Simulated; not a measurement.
Consider NaSi₃₂ (cell charge +1, with a compensating background) (cell with a defect).

The calculation's input:

```
crystal:
  lattice:
    - [5.4700937551, -5.4700937551, 5.4700937551]
    - [-5.4700937551, -5.4700937551, -5.4700937551]
    - [5.4700937551, 5.4700937551, -5.4700937551]
  atoms:
    - { symbol: Si, position: [0.5, 0.0, 0.75] }
    - { symbol: Si, position: [0.75, 0.0, 0.5] }
    - { symbol: Si, position: [0.75, 0.75, 0.75] }
    - { symbol: Si, position: [0.0, 0.0, 0.25] }
    - { symbol: Si, position: [0.0, 0.75, 0.5] }
    - { symbol: Si, position: [0.0, 0.5, 0.75] }
    - { symbol: Si, position: [0.25, 0.0, 0.0] }
    - { symbol: Si, position: [0.25, 0.75, 0.25] }
    - { symbol: Si, position: [0.25, 0.5, 0.5] }
    - { symbol: Si, position: [0.25, 0.25, 0.75] }
    - { symbol: Si, position: [0.5, 0.75, 0.0] }
    - { symbol: Si, position: [0.5, 0.5, 0.25] }
    - { symbol: Si, position: [0.5, 0.25, 0.5] }
    - { symbol: Si, position: [0.75, 0.5, 0.0] }
    - { symbol: Si, position: [0.75, 0.25, 0.25] }
    - { symbol: Si, position: [0.0, 0.25, 0.0] }
    - { symbol: Si, position: [0.5, 0.25, 0.75] }
    - { symbol: Si, position: [0.75, 0.25, 0.5] }
    - { symbol: Si, position: [0.75, 0.0, 0.75] }
    - { symbol: Si, position: [0.0, 0.25, 0.25] }
    - { symbol: Si, position: [0.0, 0.0, 0.5] }
    - { symbol: Si, position: [0.0, 0.75, 0.75] }
    - { symbol: Si, position: [0.25, 0.25, 0.0] }
    - { symbol: Si, position: [0.25, 0.0, 0.25] }
    - { symbol: Si, position: [0.25, 0.75, 0.5] }
    - { symbol: Si, position: [0.25, 0.5, 0.75] }
    - { symbol: Si, position: [0.5, 0.0, 0.0] }
    - { symbol: Si, position: [0.5, 0.75, 0.25] }
    - { symbol: Si, position: [0.5, 0.5, 0.5] }
    - { symbol: Si, position: [0.75, 0.75, 0.0] }
    - { symbol: Si, position: [0.75, 0.5, 0.25] }
    - { symbol: Si, position: [0.0, 0.5, 0.0] }
    - { symbol: Na, position: [0.0157691123, 0.0031671648, 0.0121219534] }
total_charge: 1
basis:
  ecutwfc: 420
  xc_grid: 2
kpoints:
  mp_grid: { grid: [2, 2, 2], shift: [0.5, 0.5, 0.5] }
hamiltonian:
  xc: pbe
scf:
  occupations: { method: gaussian, width: 0.02 }
output:
  forces: true
  stress: false
  eigenvalues: true
  write_density: true
  write_potential: true
  elf: true
  volumetric_format: npy
relax:
  adjacent_minimum: "off"
  f_tol: 0.02
  max_steps: 60
```

Command:

```sh
dft run input.yaml --threads 8 --pin off --max-ram 20480MiB --backend cpu --events-out ev --progress --plain --runs-dir out
```

The fields are those of the relaxed geometry.

Method: DFT PBE, scalar-relativistic, plane waves, PAW.

Question: What can the converged valence pseudo-density and electron localisation function tell about the bonding?

Answer: Si–Si (2.32 Å): ρ is about 0.59 e/Å³ halfway; the ELF peaks at about 0.95 between the atoms.
Na–Si (2.52 Å): the density is about 0.19 e/Å³ at the midpoint; the ELF peaks at about 0.55 in the valence shell of Si, 0.9 Å from its nucleus, and is about 0.25 at the midpoint; no shared electron pair shows on this line.
Si–Si (2.45 Å): ρ at the midpoint is about 0.5 e/Å³; the ELF peaks at about 0.95 between the atoms.
Na–Si (2.78 Å): ρ is about 0.17 e/Å³ halfway; the ELF peaks at about 0.70 in the valence shell of Si, 1.0 Å from its nucleus, and is about 0.40 at the midpoint.

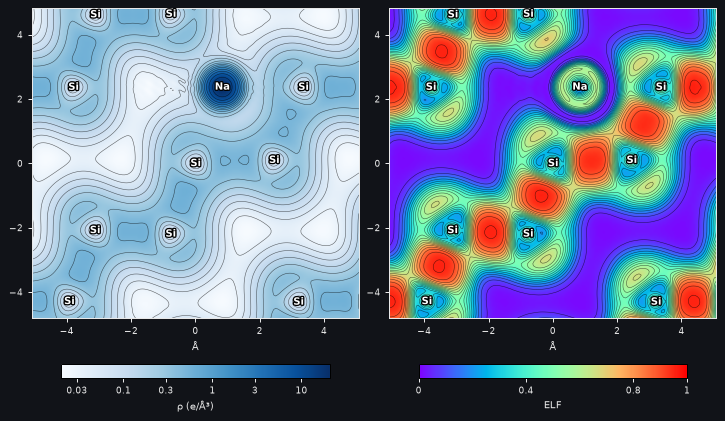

Computed valence pseudo-density and electron localisation function on the (11̄0) plane of the calculation cell, in this order. 

The density is the valence pseudo-density of a PAW calculation; it isn't the true density close to the nuclei.

Time and hardware: the PBE relaxation behind this (33 atoms in its input) took 41 s (wall time) on 8 threads of AMD EPYC 7R43 (Zen 3), with a peak memory of 1.6 GiB. The host was shared, so the time is rough. The program was a development build.
